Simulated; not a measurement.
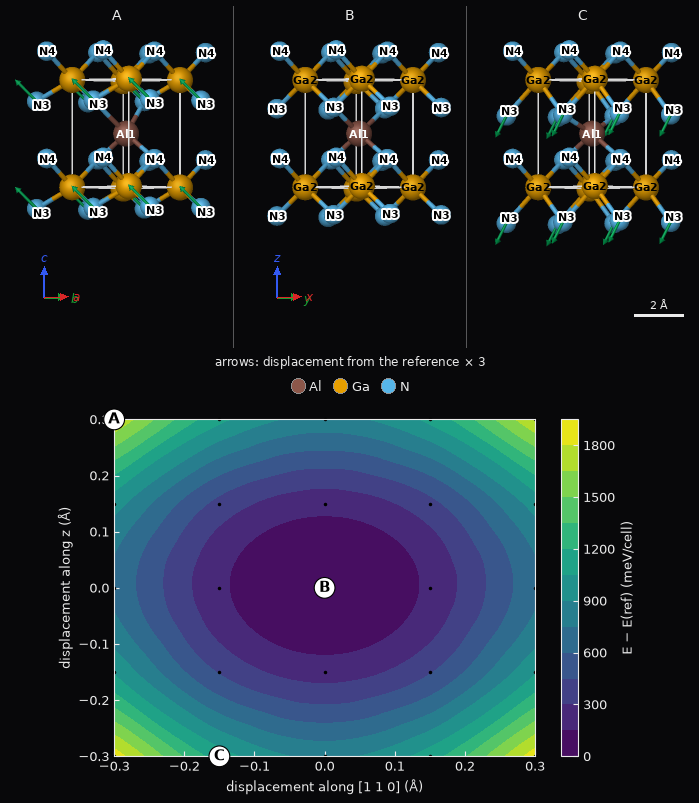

A scan of solid AlGaN2 (P-4m2): N3 (one in each cell of 4 atoms) is moved over the plane of the Cartesian directions [1 1 0] and z, all else fixed. The map is interpolated between the computed points (dots). The lettered frames are marked on it. Style: ball-and-stick. Shown: the cell of the calculation, nearly along the normal of the scanned plane. Green arrows: displacements from the reference.

These are results of DFT r2SCAN, scalar-relativistic, plane waves, PAW, not measurements. (plane-wave cutoff 500 eV; k-point mesh 8 × 8 × 6; occupations gaussian; smearing width 0.05 eV; no spin polarisation). Energies (free energies at the smearing named) are counted from the cell as listed in its source, which wasn't relaxed.

Describe the energy landscape.

In pairs of (displacement along [1 1 0] (Å); displacement along z (Å)): the lowest computed point lies at (0.00, 0.00) (0 meV/cell), the highest at (−0.30, −0.30), (0.30, −0.30) (1882 meV/cell).  Over the ranges scanned the energy rises by about as much along both axes. The frames lie at A (−0.30, 0.30): 1783 meV/cell, B (0.00, 0.00): 0 meV/cell, C (−0.15, −0.30): 1127 meV/cell.

Cost: 15 of the runs behind this (r2SCAN single point; inputs of 4 atoms) took 4.9 to 19 s of wall time each (median 15 s), on one thread of Intel Xeon 6975P-C (Granite Rapids). Launch command: `dft run input.yaml --threads 1 --pin off --max-ram 2560MiB --backend cpu --events-out ev --progress --plain --runs-dir out`. The hosts were shared with other jobs. The program was a development build.
